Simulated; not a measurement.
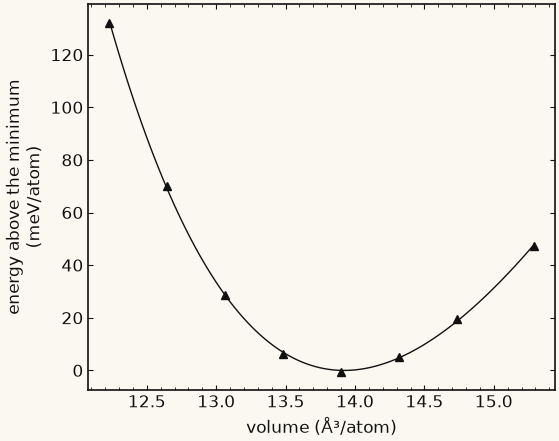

The figure shows the energy above the minimum against volume for Nb₂O₅, space group C2/m (No. 12).

The given structure:
```xyz
7
Lattice="6.4341 -1.9102 0.0102 6.4341 1.9102 0.0102 -0.0519 0.0000 3.9580" Properties=species:S:1:pos:R:3 pbc="T T T"
Nb   10.9328    0.0000    3.7285
Nb    1.8835    0.0000    0.2499
O    10.9274    0.0000    1.9439
O     1.8889    0.0000    2.0345
O     0.0000    0.0000    0.0000
O     8.8125    0.0000    0.0288
O     4.0038    0.0000    3.9495
```

Method: third-order Birch-Murnaghan fit to density functional energies at scaled volumes of the given relaxed cell, shape and atoms relaxed at each volume (as far as symmetry leaves them free); energies count from the fitted minimum; plane waves with PAW datasets, Γ-centred k mesh. Level: PBEsol, no spin polarisation.

wave cutoff 420 eV; k mesh 8×8×8; occupations Gaussian; smearing width 0.02 eV.

From this curve and the settings, what does the calculation give for the pressure and gap on the k mesh at the same points?

The pressure falls from 27.93 GPa at volume 12.231 Å³/atom to −8.52 GPa at 15.289 Å³/atom, and changes sign near 13.90 Å³/atom. The gap on the k mesh stays open and runs from 2.267 eV at volume 12.231 Å³/atom to 2.645 eV at 15.289 Å³/atom, with its least value, 2.116 eV, at 13.065 Å³/atom.

```tsv
volume (Å³/atom)	pressure (GPa)	gap on the k mesh (eV)
12.231	27.93	2.267
12.648	19.81	2.174
13.065	12.10	2.116
13.482	5.42	2.120
13.899	-0.01	2.175
14.316	-4.15	2.269
14.733	-7.00	2.404
15.289	-8.52	2.645
```

Note: poor fit.

Wall time of the runs with 7 atoms in the input, where recorded: PBEsol fixed-volume relaxation (7 runs), 33 to 50 s each on 2 threads of AMD EPYC 9R45 (Zen 5); PBEsol cell relaxation, 2.4 min on 2 threads of Intel Xeon at 2.7 GHz. Launch command: `dft run input.yaml --threads 2 --pin off --max-ram 5120MiB --backend cpu --events-out ev --progress --plain --runs-dir out`. Each time covers all that its run computed. The hosts were shared, so the times are rough. The program was a development build.
